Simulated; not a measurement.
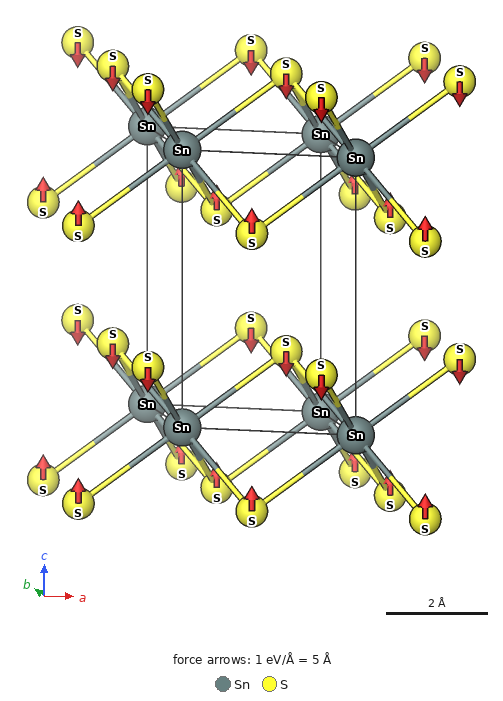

A changed version of crystalline SnS$_{2}$ (set up in P-3m1), with the computed forces as red arrows. Besides, all lengths are scaled by +1.3 % (volume +4.0 %). The picture is a ball-and-stick view of the cell of the calculation, seen slightly off an axis.

Theory: DFT, LDA, PAW with the program's default frozen-core files, scalar-relativistic. (plane-wave cutoff 420 eV; k-point mesh 8 × 8 × 5; occupations fermi dirac; smearing width 0.01 eV; no spin polarisation)

> Describe the distortion and the response.

The atoms keep their fractional coordinates. No relaxation follows. The energy falls by 7.8 meV per atom. Pressure: 3.5 GPa before, −0.3 GPa after. The principal stresses (compression positive) are 0.0 GPa along c and −0.5 GPa across it. The largest forces, 0.1 eV/Å, act on 2 S atoms of the calculation's cell. The gap on the k-mesh goes from 1.04 to 0.98 eV. Some distances before and after: S–Sn 2.533 → 2.567 Å. The space group stays P-3m1 (No. 164).

Limits of the set-up: without a dispersion correction the spacing of layers or molecules that only dispersion holds together is unreliable.

Run times: of two timed runs behind this (inputs of 3 atoms), the shorter needed 2.2 s of wall time and the longer 18 s, on one thread of Intel Xeon 6975P-C (Granite Rapids). Launch command: `dft run input.yaml --threads 1 --pin off --max-ram 4096MiB --backend cpu --events-out ev --progress --plain --runs-dir out`. The hosts were shared, and the program was a development build.
